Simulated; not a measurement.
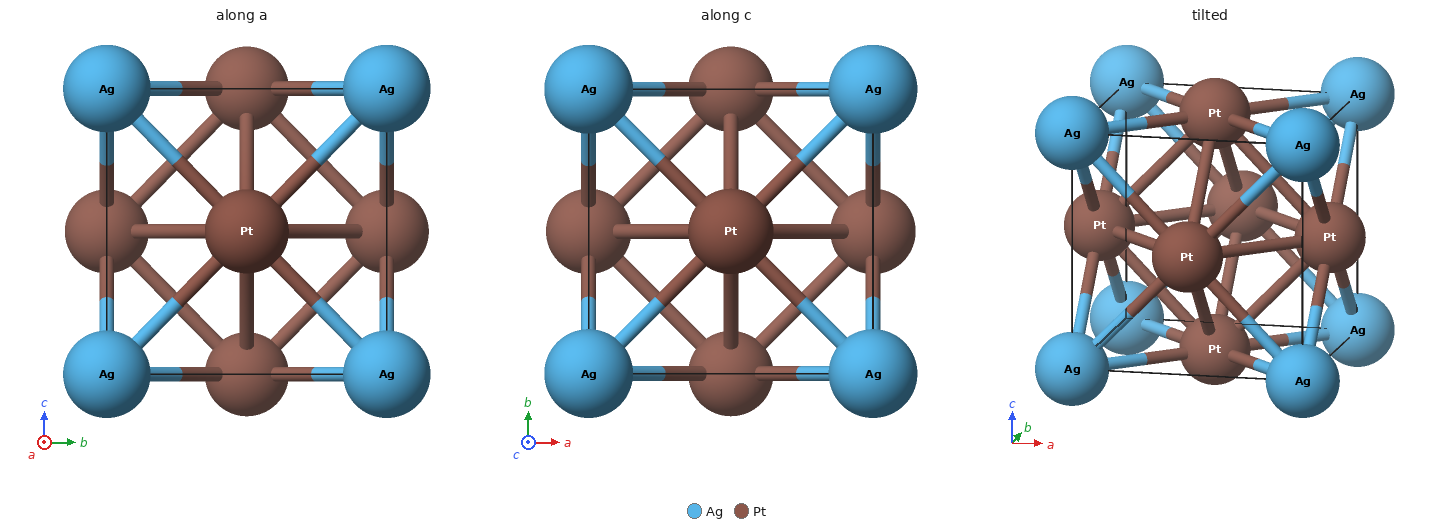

The figure gives a ball-and-stick picture of the atoms, viewed along the a axis, along the c axis and slightly off an axis. The unit cell is outlined; an atom on or near a face, edge or corner is repeated at each equivalent position. Cell: a = 3.822 Å, b = 3.822 Å, c = 3.900 Å, α = 90.00°, β = 90.00°, γ = 90.00°.

It has the composition AgPt3. Strictly the space group is P4/mmm (No. 123, within 0.01 Å). It is a distorted form of a primitive cubic structure, space group Pm-3m (No. 221) within 0.25 Å: Cu₃Au (L1₂) type. Content of the cell: 1 Ag, 3 Pt (Z = 1). Ag is coordinated by twelve Pt in a cuboctahedral arrangement at about 2.7 Å. Each Pt atom is coordinated by eight Pt and four Ag in a cuboctahedral arrangement (about 2.7 Å to Pt, 2.7 Å to Ag). The bonds build a three-dimensional framework.

The cell started as a structure as deposited in the Crystallography Open Database. The cell was then strained or its atoms displaced on purpose. A calculation with the program used it as input.

At this level of theory the run's own cell isn't at rest (compressed, at 15 GPa), so its distances can differ from those at equilibrium, the more so the softer the solid.

Run time: the run behind this (4 atoms in its input) took 7 s of wall time on one thread of Intel Xeon 6975P-C (Granite Rapids), with a peak memory of 0.55 GiB. Command: `dft run input.yaml --threads 1 --pin off --max-ram 4096MiB --backend cpu --events-out ev --progress --plain --runs-dir out`. The host was shared, so the time is rough. The program was a development build.
